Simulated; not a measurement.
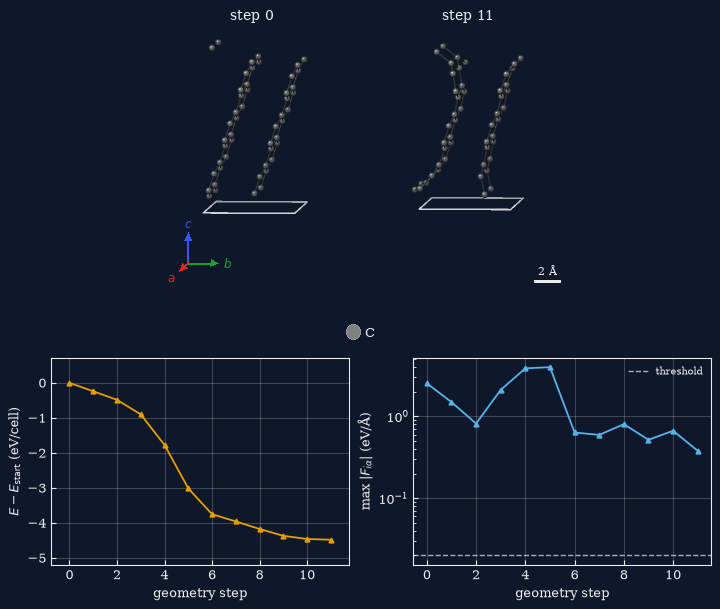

First and last geometry of a relaxation of a slab of composition C (cut from the P6_3/mmc phase), with the history of the run. A ball-and-stick model of the 2 × 1 repeat of the cell, outlined in the plane, without the vacuum (origin shifted), seen slightly off an axis.

Case: (1 0 1) slab, atoms relaxed. The slab is the (1 0 1) face of C.

The calculation used an electronic-structure code, DFT PBE+D3(BJ), scalar-relativistic, plane waves, PAW.

Input
```yaml
crystal:
  lattice:
    - [2.464979667, 0.0, 0.0]
    - [-1.2324898335, 7.0684914315, 0.0]
    - [0.0, 0.0, 26.8711540235]
  atoms:
    - { symbol: C, position: [0.256464712, 0.512929424, 0.2791097097] }
    - { symbol: C, position: [0.5140654056, 0.0281308112, 0.291732012] }
    - { symbol: C, position: [0.7716660834, 0.5433321668, 0.3043543168] }
    - { symbol: C, position: [0.5444681643, 0.0889363287, 0.3422212235] }
    - { symbol: C, position: [0.8020688738, 0.6041377477, 0.3548435231] }
    - { symbol: C, position: [0.0596695675, 0.119339135, 0.3674658253] }
    - { symbol: C, position: [0.3172702453, 0.6345404905, 0.3800881302] }
    - { symbol: C, position: [0.0900723262, 0.1801446524, 0.4179550369] }
    - { symbol: C, position: [0.3476730357, 0.6953460714, 0.4305773364] }
    - { symbol: C, position: [0.6052737294, 0.2105474587, 0.4431996387] }
    - { symbol: C, position: [0.8628744071, 0.7257488143, 0.4558219435] }
    - { symbol: C, position: [0.6356764881, 0.2713529761, 0.4936888502] }
    - { symbol: C, position: [0.8932771976, 0.7865543951, 0.5063111498] }
    - { symbol: C, position: [0.1508778912, 0.3017557824, 0.518933452] }
    - { symbol: C, position: [0.408478569, 0.816957138, 0.5315557569] }
    - { symbol: C, position: [0.1812806499, 0.3625612999, 0.5694226636] }
    - { symbol: C, position: [0.4388813594, 0.8777627189, 0.5820449631] }
    - { symbol: C, position: [0.6964820531, 0.3929641062, 0.5946672654] }
    - { symbol: C, position: [0.9540827309, 0.9081654617, 0.6072895702] }
    - { symbol: C, position: [0.7268848118, 0.4537696236, 0.6451564769] }
    - { symbol: C, position: [0.9844855213, 0.9689710426, 0.6577787765] }
    - { symbol: C, position: [0.2420862149, 0.4841724299, 0.6704010787] }
    - { symbol: C, position: [0.4996868927, 0.9993737855, 0.6830233836] }
    - { symbol: C, position: [0.2724889737, 0.5449779473, 0.7208902903] }
basis:
  ecutwfc: 420
kpoints:
  mp_grid: { grid: [14, 5, 1] }
hamiltonian:
  xc: pbe
  dispersion: d3bj
scf:
  occupations: { method: gaussian, width: 0.1 }
output:
  forces: true
  eigenvalues: true
  write_density: true
  write_potential: true
  elf: true
  volumetric_format: npy
relax:
  adjacent_minimum: "off"
  f_tol: 0.02
  max_steps: 60
efield:
  axis: 3
  dipole_correction: true
  ramp_width: 0.04
```

Command:
```bash
dft run input.yaml --threads 2 --pin off --max-ram 5120MiB --backend cpu --events-out ev --progress --plain --runs-dir out
```

Q: Read the history and describe the run.

A: The run was cut off at its time limit before the relaxation converged, so the last structure is only a point on the way. After 11 geometry steps the energy has fallen by 4.480 eV per cell of the calculation. Largest force component: 2.5 eV/Å at the start, 0.38 eV/Å at the end. The atom that moves furthest relative to the layer's centre is C23 (1.36 Å within the plane). The cell doesn't change. Among the contacts that change: C23–C24 3.369 → 1.433 Å, C1–C2 3.657 → 1.931 Å, C2–C4 1.423 → 1.449 Å, C1–C3 1.423 → 1.436 Å. New near contacts form, among them: C23–C24 (3.37 → 1.43 Å). Bond angles that change, for instance: C19–C21–C23 120.0° → 117.4°. Cost: 25 min on 2 threads of Arm Neoverse V1, on a shared host, peak memory 1.3 GiB.
